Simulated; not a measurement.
**BAs: geometry relaxation (part 3 of 3)**

The same run, continued: BAs (slab, 10 atoms in the cell); DFT r2SCAN, scalar-relativistic, plane waves, PAW, no spin polarisation; cutoff 500 eV, 8×6×1 k-mesh, Gaussian smearing of 0.05 eV. The structure derives from an entry of the Crystallography Open Database. The input holds or restrains some coordinates. It belongs to a series of runs on one base structure; here: clean slab, lower half held.

Geometry of the input (Å; fractional positions):
```
3.3827  0.0000  0.0000
0.0000  4.7838  0.0000
0.0000  0.0000  23.7654
B  0.5000  0.5000  0.3577
As 0.0000  0.2500  0.3577
B  0.0000  0.0000  0.4288
As 0.5000  0.7500  0.4288
B  0.5000  0.5000  0.5000
As 0.0000  0.2500  0.5000
B  0.0000  0.0000  0.5712
As 0.5000  0.7500  0.5712
B  0.5000  0.5000  0.6423
As 0.0000  0.2500  0.6423
```

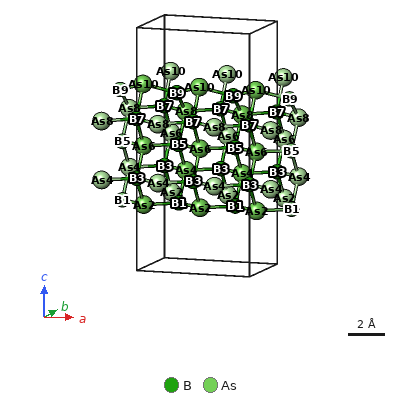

**Figure 1.** The geometry at step 4 of the log (ball-and-stick view of the 2 × 1 repeat of the cell, with the vacuum cut short, seen slightly off an axis; neighbours outside the cell are drawn fainter; atoms are numbered from 1 in the order of the input).

Output, continued:
```
--- Per-component energies (eV) ---
  E_band       = -2020.564481
  E_kinetic    = 743.778174
  E_local      = -83097.954728  (includes V_loc(G=0)·N_el)
  E_nonlocal   = -3287.259466
  E_hartree    = 41565.760876
  E_xc         = -522.283420
  E_vxc        = -620.334373  (∫ρ·V_xc dr)
  E_paw        = -9643.545182  (= ΣΔE_a)
  E_vpaw       = 1078.030345  (= ΣTr[D̂ρ^β])
  E_aug_tail   = -0.000034  (compensation charges beyond the density's cutoff)
  E_vtau       = 31.674588  (kinetic-family band-sum trace: ∫τ·v_τ [+ j·A + Jᵃ·Aᵃ] dr)
  E_efield     = 0.000091  (sawtooth field / dipole correction)
  E_vefield    = -0.018324  (∫n·V_field dr)
  E_ewald      = 29146.334831
  E_core_change = -7.379249  (= ΣΔE_core)
  E_smearing   = -0.000007  (= −TS)
  E_closure    = -0.000000  (closes the sum)
  Σ components = -25102.548112   (vs F -25102.548112, Δ=0.00e0)
--- Forces (eV/Å), atoms counted from 1 ---
  atom   1  B      0.00000000    -1.58913305     2.61599568
  atom   2  As     0.00000000     0.71717906    -2.01521748
  atom   3  B      0.00000000     0.06794558     0.64963295
  atom   4  As     0.00000000     0.80565812    -1.25806455
  atom   5  B      0.00000000    -0.00395577     0.00183818
  atom   6  As     0.00000000     0.01185247    -0.00936053
  atom   7  B      0.00000000    -0.02021859    -0.01712676
  atom   8  As     0.00000000     0.01506641     0.02605499
  atom   9  B      0.00000000    -0.00489538    -0.00024062
  atom  10  As     0.00000000     0.00050481     0.00647929
  max |Σ_I F_I| component: 8.85e-6 eV/Å
--- Band table (eV; the first three rows and the last of 20) ---
  k-point 0: bands = ["-36.1916", "-36.1744", "-36.1658", "-36.1555", "-36.1456", "-36.0649", "-36.0592", "-36.0457", "-36.0361", "-36.0342", "-36.0299", "-36.0280", "-36.0199", "-36.0036", "-36.0029", "-35.2379", "-35.2123", "-35.1503", "-35.1442", "-35.1285", "-35.1146", "-35.1113", "-35.0393", "-35.0348", "-35.0150", "-15.1675", "-13.9622", "-12.3843", "-11.2119", "-10.8763", "-8.2218", "-7.2412", "-5.6790", "-4.9831", "-4.5218", "-3.4940", "-3.4700", "-2.7020", "-2.5213", "-2.3355", "-1.3172", "-0.5141", "-0.2481", "0.3435", "0.4581", "1.6054", "2.4562", "2.7931", "3.4620", "3.9867", "4.4788", "4.5081", "4.9287", "5.0981", "5.3855"]
  k-point 1: bands = ["-36.1916", "-36.1744", "-36.1658", "-36.1555", "-36.1456", "-36.0648", "-36.0592", "-36.0455", "-36.0360", "-36.0343", "-36.0309", "-36.0272", "-36.0199", "-36.0035", "-36.0029", "-35.2379", "-35.2123", "-35.1503", "-35.1442", "-35.1285", "-35.1146", "-35.1113", "-35.0393", "-35.0348", "-35.0150", "-15.0121", "-13.8271", "-12.3428", "-11.6674", "-11.3112", "-7.5837", "-7.4015", "-6.2517", "-4.4866", "-4.0530", "-3.8035", "-3.3148", "-2.4953", "-2.4002", "-1.9817", "-1.2955", "-0.5180", "-0.4717", "-0.1067", "0.2791", "1.5369", "2.2934", "2.8446", "3.6366", "4.0279", "4.4268", "4.6527", "5.0289", "5.0837", "5.5589"]
  k-point 2: bands = ["-36.1916", "-36.1744", "-36.1658", "-36.1554", "-36.1456", "-36.0647", "-36.0592", "-36.0451", "-36.0359", "-36.0344", "-36.0322", "-36.0264", "-36.0201", "-36.0034", "-36.0028", "-35.2379", "-35.2123", "-35.1503", "-35.1441", "-35.1285", "-35.1147", "-35.1113", "-35.0393", "-35.0348", "-35.0150", "-14.5512", "-13.4436", "-12.8240", "-12.1797", "-11.9015", "-7.6230", "-7.2856", "-5.9586", "-4.9656", "-3.5278", "-2.9151", "-2.8585", "-2.1292", "-2.0566", "-1.7404", "-1.3006", "-1.1919", "-0.7675", "-0.6550", "0.2862", "1.0476", "1.9070", "3.1530", "3.9769", "4.2460", "4.3070", "4.5728", "5.0114", "5.8187", "5.9870"]
  k-point 19: bands = ["-36.1903", "-36.1702", "-36.1690", "-36.1489", "-36.1469", "-36.0644", "-36.0538", "-36.0481", "-36.0340", "-36.0332", "-36.0255", "-36.0249", "-36.0177", "-36.0068", "-36.0012", "-35.2279", "-35.2157", "-35.1535", "-35.1437", "-35.1194", "-35.1147", "-35.1099", "-35.0392", "-35.0382", "-35.0099", "-12.3090", "-12.0840", "-11.4724", "-10.7749", "-10.2850", "-8.5557", "-8.3010", "-7.7527", "-7.6992", "-7.4208", "-4.7485", "-4.4303", "-4.0717", "-4.0051", "-2.9665", "-2.4506", "-2.2074", "-1.8992", "-0.8386", "0.2054", "0.7547", "1.8716", "4.4355", "4.8173", "5.3380", "5.5269", "5.5799", "5.6954", "6.2805", "6.4571"]
--- Relaxed structure (6 steps of the walk, 6 accepted, 0 SCFs on fresh bases) ---
  F+E_penalty+E_count = -25102.54811239 eV   max|allowed force component| = 2.605e-2 eV/Å
  atoms:
    - { symbol: B, position: [0.5, 0.5, 0.35766337029999995] }
    - { symbol: As, position: [0.0, 0.25, 0.35766337029999995] }
    - { symbol: B, position: [0.0, 0.0, 0.4288316851999999] }
    - { symbol: As, position: [0.5, 0.75, 0.4288316851999999] }
    - { symbol: B, position: [0.5, 0.493453285680437, 0.4998553757262574] }
    - { symbol: As, position: [0.0, 0.2460315951003107, 0.500473817052192] }
    - { symbol: B, position: [0.0, -0.00035642937581647984, 0.5726777850868346] }
    - { symbol: As, position: [0.5, 0.7532313040757539, 0.5712348037378151] }
    - { symbol: B, position: [0.5, 0.43815316019779654, 0.6269785494434905] }
    - { symbol: As, position: [0.0, 0.23089139032464362, 0.650206387321969] }
```

Trajectory as extended XYZ (Å, eV, eV/Å), 6 frames, from step=1 to step=6:
```
10
Lattice="3.3827 0.0000 0.0000 0.0000 4.7838 0.0000 0.0000 0.0000 23.7654" Properties=species:S:1:pos:R:3:forces:R:3 step=1 energy=-25101.62734
B     1.6913    2.3919    8.5000    0.0000  -1.6996   2.4291
As    0.0000    1.1960    8.5000    0.0000   0.8819  -1.9213
B     0.0000    0.0000   10.1913    0.0000   0.1962   0.4952
As    1.6913    3.5879   10.1913    0.0000   0.9145  -1.1420
B     1.6913    2.3919   11.8827    0.0000  -0.6085   0.0000
As    0.0000    1.1960   11.8827    0.0000   0.0213   0.0000
B     0.0000    0.0000   13.5740    0.0000   0.1962  -0.4952
As    1.6913    3.5879   13.5740    0.0000   0.9145   1.1420
B     1.6913    2.3919   15.2654    0.0000  -1.6996  -2.4291
As    0.0000    1.1960   15.2654    0.0000   0.8819   1.9213
10
Lattice="3.3827 0.0000 0.0000 0.0000 4.7838 0.0000 0.0000 0.0000 23.7654" Properties=species:S:1:pos:R:3:forces:R:3 step=2 energy=-25102.29327
B     1.6913    2.3919    8.5000    0.0000  -1.6315   2.5828
As    0.0000    1.1960    8.5000    0.0000   0.7746  -2.0511
B     0.0000    0.0000   10.1913    0.0000   0.1883   0.5839
As    1.6913    3.5879   10.1913    0.0000   0.9391  -1.1409
B     1.6913    2.3908   11.8993    0.0000  -0.1798  -0.0878
As    0.0000    1.2031   11.8794    0.0000   0.1066   0.1613
B     0.0000    0.0487   13.5883    0.0000   0.0461  -0.2091
As    1.6913    3.6506   13.5870    0.0000   0.1156   0.5899
B     1.6913    2.2785   15.1069    0.0000  -0.7214  -1.5523
As    0.0000    1.1638   15.3750    0.0000   0.3617   1.1272
10
Lattice="3.3827 0.0000 0.0000 0.0000 4.7838 0.0000 0.0000 0.0000 23.7654" Properties=species:S:1:pos:R:3:forces:R:3 step=3 energy=-25102.53101
B     1.6913    2.3919    8.5000    0.0000  -1.5961   2.6183
As    0.0000    1.1960    8.5000    0.0000   0.7283  -2.0236
B     0.0000    0.0000   10.1913    0.0000   0.1956   0.7179
As    1.6913    3.5879   10.1913    0.0000   0.9196  -1.1830
B     1.6913    2.3852   11.8956    0.0000   0.0603  -0.0274
As    0.0000    1.2055   11.8974    0.0000  -0.0135  -0.0706
B     0.0000    0.0561   13.6087    0.0000  -0.1386   0.1576
As    1.6913    3.6580   13.5916    0.0000  -0.1003  -0.0477
B     1.6913    2.1712   14.9407    0.0000  -0.3606  -0.0272
As    0.0000    1.1388   15.4745    0.0000   0.3058  -0.1138
10
Lattice="3.3827 0.0000 0.0000 0.0000 4.7838 0.0000 0.0000 0.0000 23.7654" Properties=species:S:1:pos:R:3:forces:R:3 step=4 energy=-25102.53717
B     1.6913    2.3919    8.5000    0.0000  -1.5833   2.6153
As    0.0000    1.1960    8.5000    0.0000   0.7076  -2.0001
B     0.0000    0.0000   10.1913    0.0000  -0.0263   0.6204
As    1.6913    3.5879   10.1913    0.0000   0.7400  -1.3057
B     1.6913    2.3447   11.8664    0.0000  -0.0540   0.1053
As    0.0000    1.1565   11.8953    0.0000   0.0283   0.0402
B     0.0000   -0.0325   13.6290    0.0000  -0.1809  -0.3012
As    1.6913    3.5590   13.5762    0.0000   0.1609   0.0302
B     1.6913    2.0351   14.8883    0.0000   0.1614   0.0230
As    0.0000    1.0538   15.4473    0.0000   0.0461   0.1731
10
Lattice="3.3827 0.0000 0.0000 0.0000 4.7838 0.0000 0.0000 0.0000 23.7654" Properties=species:S:1:pos:R:3:forces:R:3 step=5 energy=-25102.54811
B     1.6913    2.3919    8.5000    0.0000  -1.5889   2.6158
As    0.0000    1.1960    8.5000    0.0000   0.7175  -2.0152
B     0.0000    0.0000   10.1913    0.0000   0.0678   0.6498
As    1.6913    3.5879   10.1913    0.0000   0.8055  -1.2583
B     1.6913    2.3606   11.8792    0.0000  -0.0041   0.0019
As    0.0000    1.1770   11.8939    0.0000   0.0118  -0.0096
B     0.0000   -0.0017   13.6099    0.0000  -0.0206  -0.0166
As    1.6913    3.6033   13.5756    0.0000   0.0146   0.0258
B     1.6913    2.0961   14.9004    0.0000  -0.0067  -0.0010
As    0.0000    1.1045   15.4524    0.0000  -0.0002   0.0061
10
Lattice="3.3827 0.0000 0.0000 0.0000 4.7838 0.0000 0.0000 0.0000 23.7654" Properties=species:S:1:pos:R:3:forces:R:3 step=6 energy=-25102.54811
B     1.6913    2.3919    8.5000    0.0000  -1.5891   2.6160
As    0.0000    1.1960    8.5000    0.0000   0.7172  -2.0152
B     0.0000    0.0000   10.1913    0.0000   0.0680   0.6496
As    1.6913    3.5879   10.1913    0.0000   0.8057  -1.2581
B     1.6913    2.3606   11.8792    0.0000  -0.0040   0.0018
As    0.0000    1.1770   11.8939    0.0000   0.0119  -0.0094
B     0.0000   -0.0017   13.6099    0.0000  -0.0202  -0.0171
As    1.6913    3.6033   13.5756    0.0000   0.0151   0.0261
B     1.6913    2.0961   14.9004    0.0000  -0.0049  -0.0002
As    0.0000    1.1045   15.4524    0.0000   0.0005   0.0065
```

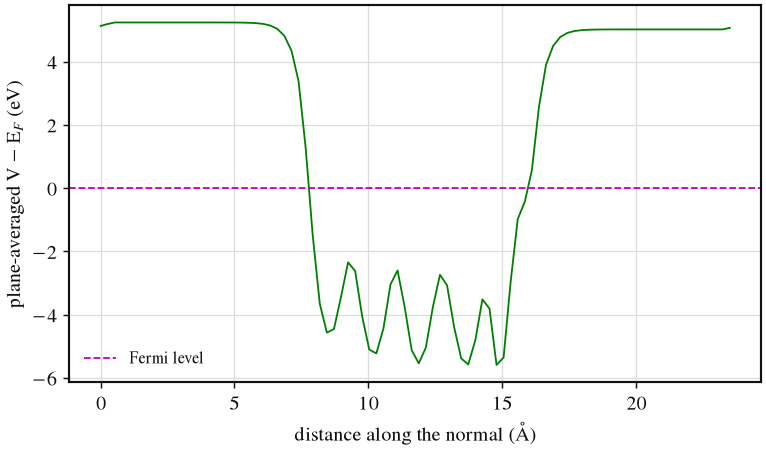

**Figure 2.** Plane average of the electrostatic potential energy of an electron across the cell, from the Fermi level. The vacuum level lies 5.02 eV above the Fermi level on the upper side and 5.24 eV on the lower.

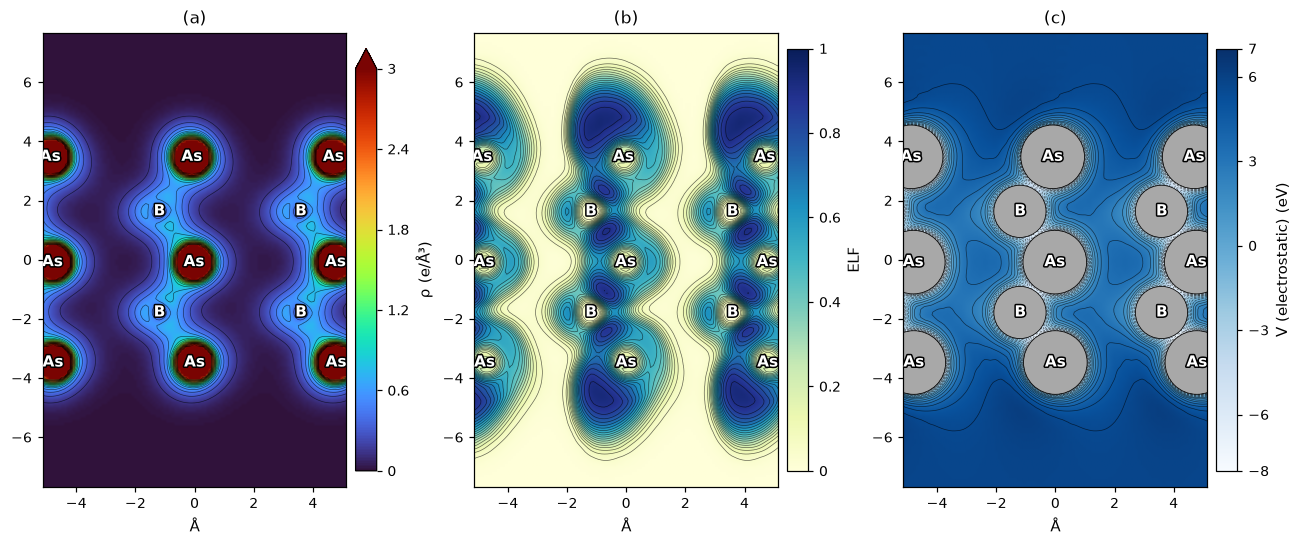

**Figure 3.** (a) valence electron density; (b) electron localisation function; (c) electrostatic potential (local pseudopotential plus Hartree) felt by an electron on the (100) plane of the calculation cell, a cut from vacuum to vacuum. Grey discs, where drawn, cover atomic cores. B–As (2.15 Å): ρ at the midpoint is about 0.65 e/Å³; the ELF peaks at about 0.85 between the atoms, as expected for localised, shared-pair bonding. The density dies away to nearly zero in the vacuum. The plotted fields are those of the smooth pseudo-waves, so they aren't physical inside the PAW spheres.

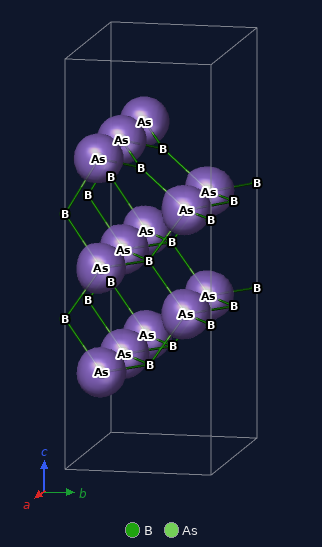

**Figure 4.** Isosurface of the valence charge density (pseudo) at 1 e/Å³ (purple), seen slightly off an axis. Sticks mark near contacts. At this value the density breaks into separate islands; it holds about 60 % of the electrons treated as valence. It is pinched off along the B–As (2.01 Å), B–As (2.06 Å), B–As (2.10 Å) and B–As (2.15 Å) contacts. On the grid the lowest density along these lines, outside the cores, is 0.85 e/Å³ (B–As, 2.01 Å), 0.77 e/Å³ (B–As, 2.06 Å), 0.7 e/Å³ (B–As, 2.10 Å) and 0.63 e/Å³ (B–As, 2.15 Å).

Results in brief:

- outcome: converged under the restraints of the input
- electrons treated: 90
- free energy: −25102.5481 eV
- vacuum level above the Fermi level, top face: 5.02 eV
- vacuum level above the Fermi level, bottom face: 5.24 eV
- Fermi energy: 0.572 eV
- gap on the k-point mesh: 0.24 eV
- final volume: 384.58 Å³
- vacuum level above the Fermi level (upper face): 5.02 eV
- largest force (length of the vector) at the end, held atoms and coordinates included: 3.061 eV/Å
- wall time: 2.1 min (CPU time 8.2 min)
- peak memory: 1.8 GiB

Remarks:

The program warns: the exchange-correlation potential is rough where the density is thin.
